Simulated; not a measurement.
## MgTe: 7 runs along one coordinate

System: MgTe (F-43m, 2 atoms in the cell).
Method: DFT PBE, scalar-relativistic, plane waves, PAW, no spin polarisation.

The 7 runs differ only in the geometry, by an even scaling of the cell at fixed fractional positions. The structure comes from a database or a generator, so it may or may not be a known phase.

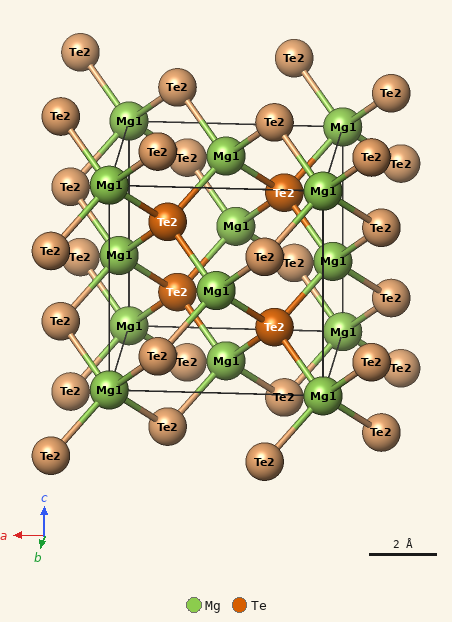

Figure 1. The structure of run 4 (ball-and-stick view of the cell 4 times as large as that of the calculation, set on its symmetry axes, seen at an oblique angle; neighbours outside the cell are drawn fainter; atoms are numbered from 1 in the order of the input).

## Input of run 4
```yaml
crystal:
  lattice:
    - [0.0, 3.2217779262, 3.2217779262]
    - [3.2217779262, 0.0, 3.2217779262]
    - [3.2217779262, 3.2217779262, 0.0]
  atoms:
    - { symbol: Mg, position: [0.0, 0.0, 0.0] }
    - { symbol: Te, position: [0.25, 0.25, 0.25] }
basis:
  ecutwfc: 420
kpoints:
  mp_grid: { grid: [8, 8, 8] }
hamiltonian:
  xc: pbe
scf:
  occupations: { method: gaussian, width: 0.02 }
output:
  forces: true
  stress: true
  eigenvalues: true
```

Command:
```bash
dft run input.yaml --threads 1 --pin off --max-ram 2560MiB --backend cpu --events-out ev --progress --plain --runs-dir out
```

Lattice vectors (Å) and fractional positions of run 4:
```
   0.000000    3.221778    3.221778
   3.221778    0.000000    3.221778
   3.221778    3.221778    0.000000
Mg  0.000000  0.000000  0.000000
Te  0.250000  0.250000  0.250000
```

Run 2 differs from it as follows:
```diff
-    - [0.0, 3.2217779262, 3.2217779262]
-    - [3.2217779262, 0.0, 3.2217779262]
-    - [3.2217779262, 3.2217779262, 0.0]
+    - [0.0, 3.1539307567, 3.1539307567]
+    - [3.1539307567, 0.0, 3.1539307567]
+    - [3.1539307567, 3.1539307567, 0.0]
```

## Results, with one run withheld

```csv
run,volume per atom (Å³),"free energy per atom, from the lowest run given (meV)",pressure (GPa),gap on the mesh (eV)
1,30.339,62.09,5.65,2.68
2,31.373,?,?,?
3,32.407,11.37,2.38,2.61
4,33.442,0.26,1.09,2.46
5,35.510,0.00,−0.95,2.20
6,36.544,8.80,−1.76,2.08
7,37.923,27.91,−2.65,1.93
```

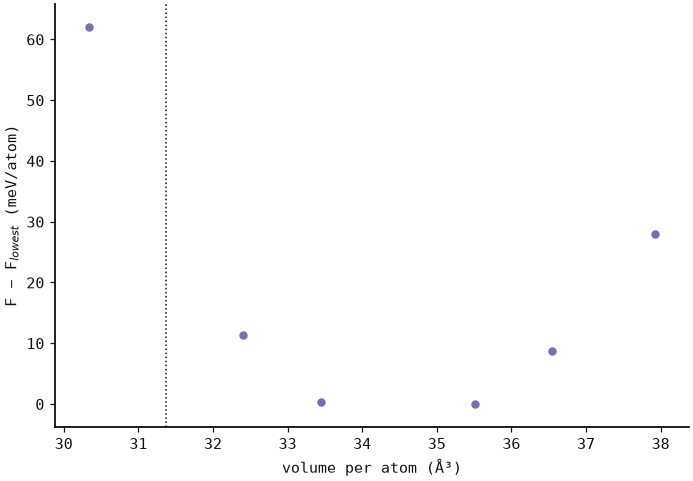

Figure 2. Free energy per atom of the runs given; the dotted line marks run 2.

Estimate the energy of run 2 from the others.

A cubic polynomial in V^(−2/3) (the Birch–Murnaghan form), fitted to the 6 runs given, misses them by under 0.01 meV per atom. With x = V^(−2/3) − 0.09491 Å⁻², it reads F = −2.9305 + 910.94 x + 9.222e+05 x² + 8.1866e+05 x³ (meV per atom). At run 2 it gives 31.46 meV per atom, and the run itself gives 31.48. The slope of the fit gives a pressure −dF/dV of 3.89 GPa there, and the run prints 3.89 GPa. The fit has its minimum at 34.469 Å³ per atom, where V d²F/dV² gives 33.9 GPa: the bulk modulus at this level, since symmetry fixes the shape and the positions. The gap on the mesh lies between 1.93 eV (run 7) and 2.74 eV (run 2); run 2 has 2.74 eV. These are gaps of this functional on this mesh, which can miss the band edges; they aren't the measured gap.

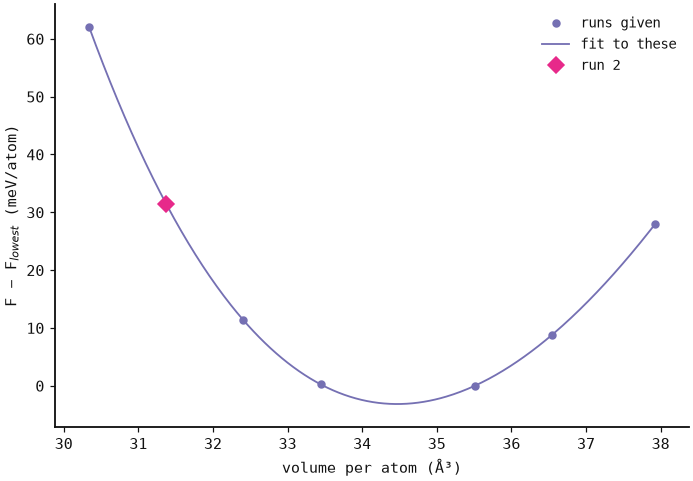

Figure 3. The fit and the withheld run.

## Output, shortened to warnings, some set-up lines, iterations and results (run 2)
```
Basis set: ecut = 420 eV, 1243 PW (Γ), exchange–correlation on 60×60×60 points (8 copies of the dense FFT grid, shifted against one another)
Symmetry: 24 space group operations
k-points: 29 of 512 (time reversal used)
Initial density: superposition of atomic densities (neutral atoms: chi_scale 0, normalization atom), corrected by the library's trained network
[...]
SCF iter   1: F=—  HF=-8905.455781 eV  |F-HF|=—  |Δ(HF+E_count)|=         —  Δρ=8.09e-4  dr2=6.71e-4  ethr=1.77e-3  ⟨swp⟩=6.1  Hψ=2708  notcnv=0
SCF iter   2: F=—  HF=-8905.454238 eV  |F-HF|=—  |Δ(HF+E_count)|=   1.54e-3  Δρ=3.39e-4  dr2=7.10e-5  ethr=2.58e-6  ⟨swp⟩=2.7  Hψ=1220  notcnv=0
SCF iter   3: F=—  HF=-8905.454255 eV  |F-HF|=—  |Δ(HF+E_count)|=   1.78e-5  Δρ=1.08e-4  dr2=5.29e-6  ethr=2.73e-7  ⟨swp⟩=2.0  Hψ=841  notcnv=0
SCF iter   4: F=—  HF=-8905.454257 eV  |F-HF|=—  |Δ(HF+E_count)|=   1.60e-6  Δρ=4.65e-5  dr2=9.30e-7  ethr=2.04e-8  ⟨swp⟩=2.0  Hψ=754  notcnv=0
SCF iter   5: F=-8905.454258 eV  HF=-8905.454258 eV  |F-HF|=1.65e-8  |Δ(HF+E_count)|=   1.23e-6  Δρ=7.72e-6  dr2=3.25e-8  ethr=3.58e-9  ⟨swp⟩=2.0  Hψ=609  notcnv=0
SCF iter   6: F=-8905.454258 eV  HF=-8905.454258 eV  |F-HF|=2.36e-10  |Δ(HF+E_count)|=   3.41e-8  Δρ=1.03e-6  dr2=3.22e-10  ethr=1.25e-10  ⟨swp⟩=3.0  Hψ=1974  notcnv=0
SCF 1 converged in 6 iterations: F = -8905.454258 eV  dr2 = 3.22e-10
SCF converged after 6 iterations
Free energy (F): -8905.454258 eV
Harris-Foulkes:  -8905.454258 eV  (|F-HF|=2.36e-10)
Internal energy: -8905.454258 eV  (E = F + TS)
E sigma→0 (E₀):  -8905.454258 eV
Fermi energy:    6.397408 eV
--- Per-component energies (eV) ---
  E_band       = -649.694203
  E_kinetic    = 257.686768
  E_local      = -3225.867027  (includes V_loc(G=0)·N_el)
  E_nonlocal   = -213.965441
  E_hartree    = 1542.087680
  E_xc         = -153.941272
  E_vxc        = -142.456131  (∫ρ·V_xc dr)
  E_paw        = -4955.534893  (= ΣΔE_a)
  E_vpaw       = -409.267501  (= ΣTr[D̂ρ^β])
  E_aug_tail   = -0.000180  (compensation charges beyond the density's cutoff)
  E_ewald      = -2155.919894
  E_smearing   = -0.000000  (= −TS)
  E_closure    = -0.000000  (closes the sum)
  Σ components = -8905.454258   (vs F -8905.454258, Δ=0.00e0)
--- Forces (eV/Å), atoms counted from 1 ---
  atom   1  Mg     0.00000000    -0.00000000     0.00000000
  atom   2  Te     0.00000000    -0.00000000    -0.00000000
  max |Σ_I F_I| component: 1.69e-16 eV/Å
--- Stress (GPa, compression-positive) ---
        3.885407      -0.000000      -0.000000
        0.000000       3.885407       0.000000
       -0.000000       0.000000       3.885407
  P = ⅓ Tr σ = 3.8854 GPa (38.854 kbar)
```

Timing: 7 timed runs behind this (PBE single point; inputs of 2 atoms) took 1.6 to 2.6 s of wall time each (median 1.9 s), on one thread of Intel Xeon 6975P-C (Granite Rapids). The hosts were shared, and the program was a development build.
